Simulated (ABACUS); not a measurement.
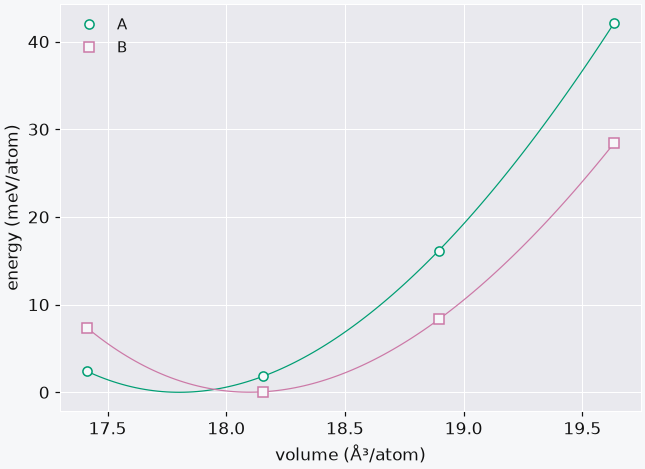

The figure compares two calculations of the energy against volume, each curve from its own zero. The first is for Ge, space group I4_1/amd (No. 141).

The cell holds 2 atoms.

Method: DFT in plane waves or numerical atomic orbitals with pseudopotentials, no spin polarisation; energies at scaled volumes of the given cell, shape and fractions fixed, counted from the fit's minimum, third-order Birch-Murnaghan fit (ABACUS 3.10.1). Level: r2SCAN.

```json
{"setting": "k mesh", "value": "7×7×7"}
{"setting": "occupations", "value": "Fermi–Dirac"}
{"setting": "smearing width", "value": "0.05 eV"}
{"setting": "potentials", "value": "SG15 ONCV 1.2 PBE"}
{"setting": "wave cutoff", "value": "1238 eV"}
{"setting": "density cutoff", "value": "4952 eV"}
{"setting": "program settings", "value": "basis pw"}
```

In the second, the level changes from r2SCAN to SCAN.

Question: Which of A and B is the second calculation, and what did the change do?

Answer: A. The equilibrium volume falls from 18.10 to 17.80 Å³/atom (−1.7 %) and the bulk modulus rises from 83.4 to 86.7 GPa (+4.0 %).

For both, limits of the calculation: the atomic fractions, and in a volume scan the shape, are frozen while scaling, which makes layered, chain and framework solids too stiff.

V0 and the bulk modulus come from third-order Birch–Murnaghan fits.

Wall-clock times with 2 atoms in the input, where recorded: r2SCAN equation of state (4 runs), 40 to 54 s each; SCAN equation of state (4 runs), 67 to 79 s each. They ran on 4 MPI ranks of Intel Xeon Platinum 8488C (Sapphire Rapids). Each time covers all that its run computed. The hosts were shared with other jobs, which can slow a run.
